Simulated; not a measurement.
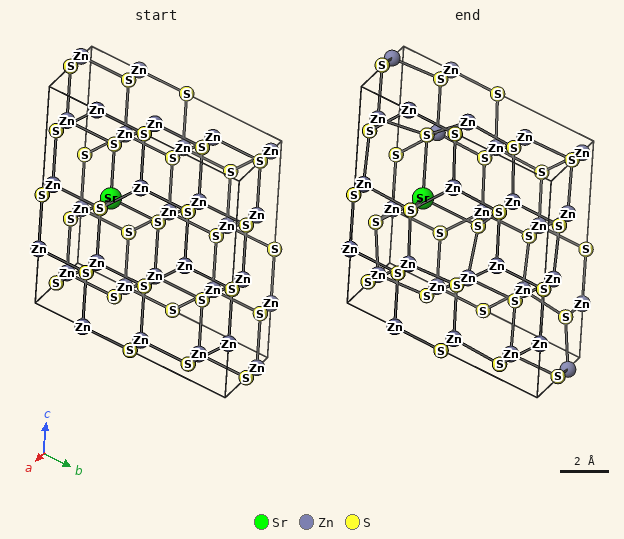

The structure of a defect cell of composition SrZn$_{15}$S$_{16}$ before (left) and after (right) a relaxation, at one scale.

Style: ball-and-stick. Shown: the cell of the calculation (origin shifted), slightly off an axis.

All numbers below come from an electronic-structure code, DFT PBEsol, scalar-relativistic, plane waves, PAW.

Input
```yaml
crystal:
  lattice:
    - [-5.3561494797, -5.3561494797, 5.3561494797]
    - [5.3561494797, 5.3561494797, 5.3561494797]
    - [-5.3561494797, 5.3561494797, -5.3561494797]
  atoms:
    - { symbol: Sr, position: [0.25, 0.5, 0.25] }
    - { symbol: Zn, position: [0.5, 0.5, 0.0] }
    - { symbol: Zn, position: [0.25, 0.75, 0.0] }
    - { symbol: Zn, position: [0.75, 0.5, 0.75] }
    - { symbol: Zn, position: [0.5, 0.75, 0.75] }
    - { symbol: Zn, position: [0.25, 0.0, 0.75] }
    - { symbol: Zn, position: [0.0, 0.5, 0.5] }
    - { symbol: Zn, position: [0.75, 0.75, 0.5] }
    - { symbol: Zn, position: [0.5, 0.0, 0.5] }
    - { symbol: Zn, position: [0.25, 0.25, 0.5] }
    - { symbol: Zn, position: [0.0, 0.75, 0.25] }
    - { symbol: Zn, position: [0.75, 0.0, 0.25] }
    - { symbol: Zn, position: [0.5, 0.25, 0.25] }
    - { symbol: Zn, position: [0.0, 0.0, 0.0] }
    - { symbol: Zn, position: [0.75, 0.25, 0.0] }
    - { symbol: Zn, position: [0.0, 0.25, 0.75] }
    - { symbol: S, position: [0.0, 0.25, 0.0] }
    - { symbol: S, position: [0.25, 0.25, 0.75] }
    - { symbol: S, position: [0.0, 0.5, 0.75] }
    - { symbol: S, position: [0.5, 0.25, 0.5] }
    - { symbol: S, position: [0.25, 0.5, 0.5] }
    - { symbol: S, position: [0.0, 0.75, 0.5] }
    - { symbol: S, position: [0.75, 0.25, 0.25] }
    - { symbol: S, position: [0.5, 0.5, 0.25] }
    - { symbol: S, position: [0.25, 0.75, 0.25] }
    - { symbol: S, position: [0.0, 0.0, 0.25] }
    - { symbol: S, position: [0.75, 0.5, 0.0] }
    - { symbol: S, position: [0.5, 0.75, 0.0] }
    - { symbol: S, position: [0.25, 0.0, 0.0] }
    - { symbol: S, position: [0.75, 0.75, 0.75] }
    - { symbol: S, position: [0.5, 0.0, 0.75] }
    - { symbol: S, position: [0.75, 0.0, 0.5] }
  host:
    lattice:
      - [0.0, 2.6780747399, 2.6780747399]
      - [2.6780747399, 0.0, 2.6780747399]
      - [2.6780747399, 2.6780747399, 0.0]
    atoms:
      - { symbol: Zn, position: [0.0, 0.0, 0.0] }
      - { symbol: S, position: [0.25, 0.25, 0.25] }
basis:
  ecutwfc: 420
  xc_grid: 2
kpoints:
  mp_grid: { grid: [2, 2, 2], shift: [0.5, 0.5, 0.5] }
hamiltonian:
  xc: pbesol
scf:
  occupations: { method: gaussian, width: 0.02 }
output:
  forces: true
  stress: false
  eigenvalues: true
  charged_corrections: { defect_position: [0.25, 0.5, 0.25] }
  write_density: true
  write_potential: true
  elf: true
  volumetric_format: npy
relax:
  adjacent_minimum: "off"
  f_tol: 0.03
  max_steps: 40
```

Launched with:
```bash
dft run input.yaml --threads 8 --pin off --max-ram 16384MiB --backend cpu --events-out ev --progress --plain --runs-dir out
```

Question: Describe what moved and what it gained.

Answer: The largest moves, 0.39 Å, are those of S17, S21, S24 and S25. S25 goes along +b. Largest moves by element: S 0.39 Å, Zn 0.09 Å. Sr stays in place. The cell doesn't change. Among the contacts that change: Sr1–S17 2.319 → 2.713 Å, Zn10–S21 2.319 → 2.282 Å, Zn12–S23 2.319 → 2.289 Å, Zn10–S18 2.319 → 2.299 Å. Bond angles that change, for instance: S25–Zn11–S26 109.5° → 100.4°, Sr1–S24–Zn2 109.5° → 101.3°, Zn2–S24–Zn8 109.5° → 116.2°. Over 4 geometry steps the energy falls by 3.658 eV per cell of the calculation. The largest force component goes from 3.2 to 0.0013 eV/Å. The run took 33 s on 8 threads of Arm Neoverse V2, with other jobs on the host, peak memory 1.4 GiB.
